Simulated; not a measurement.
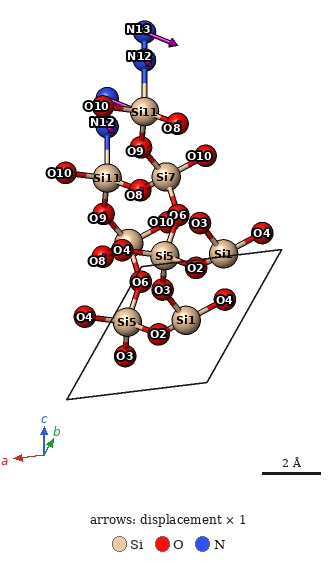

A constrained relaxation of a slab of composition Si₄N₂O₇ (cut from the I-42d phase). The starting structure is drawn; purple arrows show the displacements, at their true length.

A ball-and-stick model of the 1 × 2 repeat of the cell, outlined in the plane, without the vacuum, seen from a free direction.

Case: N2 put at a top Si site. The slab is the (1 0 1) face of SiO2 with N2 on it. 5 atoms are held fixed.

Theory: DFT PBE, scalar-relativistic, plane waves, PAW.

The input:
```yaml
crystal:
  lattice:
    - [5.0267385392, 0.0, 0.0]
    - [-2.5133692696, 4.4641492588, 0.0]
    - [0.0, 0.0, 25.2929273626]
  atoms:
    - { symbol: Si, position: [0.3169824282, 0.6339648563, 0.336062326] }
    - { symbol: O, position: [0.452439279, 0.404878558, 0.3414806985] }
    - { symbol: O, position: [0.5736164919, 0.9632104634, 0.3565934701] }
    - { symbol: O, position: [0.0107711844, 0.5215423687, 0.3717062416] }
    - { symbol: Si, position: [0.6462280352, 0.2924560704, 0.3771246141] }
    - { symbol: O, position: [0.5471045366, 0.2803116037, 0.4386345255] }
    - { symbol: Si, position: [0.6304941966, 0.273493211, 0.5007956328] }
    - { symbol: O, position: [0.7521905665, 0.0335973305, 0.5081864831] }
    - { symbol: O, position: [0.89862651, 0.6033780374, 0.5197612372] }
    - { symbol: O, position: [0.3227087489, 0.1744808926, 0.535677363] }
    - { symbol: Si, position: [0.9598012303, 0.9285448178, 0.5433060632] }
    - { symbol: "N", position: [0.9598012303, 0.9285448178, 0.6231702866] }
    - { symbol: "N", position: [0.9598012303, 0.9285448178, 0.6666607052] }
basis:
  ecutwfc: 420
kpoints:
  mp_grid: { grid: [6, 6, 1] }
hamiltonian:
  xc: pbe
scf:
  occupations: { method: gaussian, width: 0.05 }
output:
  forces: true
  eigenvalues: true
  write_density: true
  write_potential: true
  elf: true
  volumetric_format: npy
relax:
  adjacent_minimum: "off"
  f_tol: 0.03
  max_steps: 70
  constraints: [{ sites: [0, 1, 2, 3, 4] }]
efield:
  axis: 3
  dipole_correction: true
  ramp_width: 0.04
```

Launched with:
```bash
dft run input.yaml --threads 2 --pin off --max-ram 5120MiB --backend cpu --events-out ev --progress --plain --runs-dir out
```

Which element moves most?

Nitrogen: up to 1.34 Å, against 0.18 Å for oxygen.

What did the optimiser do to the structure, and how much energy did it gain?

Over 11 accepted moves (12 points after the start) the energy falls by 1.019 eV per cell of the calculation. The largest force component goes from 7.4 to 0.023 eV/Å. 1 step only repeated the SCF at the same geometry. The atom that moves furthest is N13 (1.34 Å at 62° to the normal (−c side)). Largest moves by element: N 1.34 Å, O 0.18 Å, Si 0.08 Å. The cell stays as it was. Near-neighbour distances that change, for instance: Si11–N12 2.020 → 1.832 Å, N12–N13 1.100 → 1.166 Å, O8–Si11 1.649 → 1.617 Å, O10–Si11 1.642 → 1.612 Å. Bond angles that change, for instance: Si11–N12–N13 180.0° → 133.2°, O8–Si11–N12 122.6° → 112.2°, O10–Si11–N12 96.7° → 103.9°. The run took 9.3 min on 2 threads of Arm Neoverse V2, on a shared host, peak memory 0.91 GiB.

Limits of the set-up: the periodic images lie only 5.0 Å apart, so the values are limited by the cell's size.
